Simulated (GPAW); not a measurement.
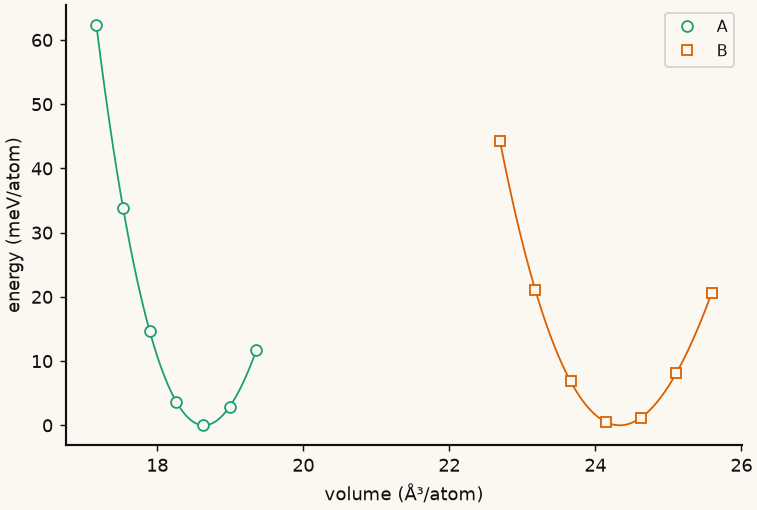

The figure compares two calculations of the energy against volume, each curve from its own zero. The first is for Te₂Pt, space group P-3m1 (No. 164).

The cell holds 3 atoms.

How it was computed, with GPAW 26.7.0: PAW DFT in plane waves, on a grid or in atomic orbitals, no spin polarisation; energies at scaled volumes of the given cell, shape and fractions fixed, counted from the fit's minimum, third-order Birch-Murnaghan fit. Level: LDA.

```
         setting                                 value
          k mesh                                 6×6×4
     occupations                           Fermi–Dirac
  smearing width                               0.05 eV
      potentials  GPAW PAW data sets (gpaw data 1.2.1)
     wave cutoff                                600 eV
program settings                              basis pw
```

In the second, Te is replaced by S on all its sites, which gives PtS₂ in the same structure. The second calculation uses k mesh 7×7×4.

> Which of A and B is the second calculation, and what did the change do?

A. The equilibrium volume falls from 24.33 to 18.64 Å³/atom (−23 %) and the bulk modulus rises from 112 to 146 GPa (+30 %).

For both, limits of the calculation: spin-orbit coupling left out, heavy elements; the atomic fractions, and in a volume scan the shape, are frozen while scaling, which makes layered, chain and framework solids too stiff.

V0 and the bulk modulus come from third-order Birch–Murnaghan fits.

Of two timed runs behind this (LDA equation of state; inputs of 3 atoms), the shorter needed 2.5 min of wall time and the longer 2.9 min, on one thread of Arm Neoverse V2. The hosts were shared with other jobs, which can slow a run.
